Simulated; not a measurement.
System: ZrB₂ (space group P6/mmm).

How it was computed, with an electronic-structure code: all-electron LAPW DFT, no spin polarisation; energies at scaled volumes of the given cell, shape and fractions fixed, counted from the fit's minimum, third-order Birch-Murnaghan fit. All runs: no spin polarisation.

k mesh 10×10×8; occupations Fermi–Dirac; smearing width 0.05 eV; potentials all electron LAPW, scalar relativistic.

What does the calculation give for the pressure against volume, with one curve for each functional? The cases: r2SCAN; LDA.

The fitted equilibrium volumes, smallest first, are LDA 9.886, r2SCAN 10.282 Å³/atom. The fitted bulk moduli, smallest first, are r2SCAN 243.6, LDA 261.4 GPa. For r2SCAN, the pressure falls from 17.99 GPa at volume 9.63 Å³/atom to −12.04 GPa at 10.86 Å³/atom, and changes sign near 10.28 Å³/atom. For LDA, the pressure falls from 7.10 GPa at volume 9.63 Å³/atom to −20.50 GPa at 10.86 Å³/atom, and changes sign near 9.89 Å³/atom.

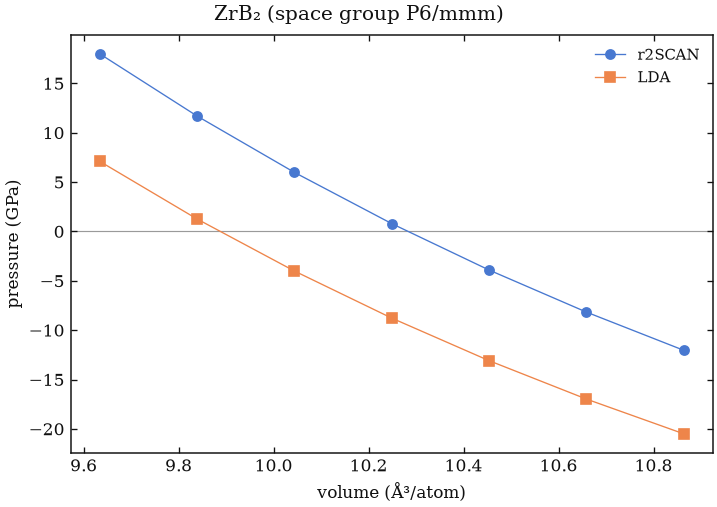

Note: the atomic fractions, and in a volume scan the shape, are frozen while scaling, which makes layered, chain and framework solids too stiff.

Wall times with 3 atoms in the input: LDA equation of state, 36 s; r2SCAN equation of state, 43 s. They ran on 2 threads of Arm Neoverse V2. Each time covers all that its run computed. The hosts were shared, and the program was a development build.
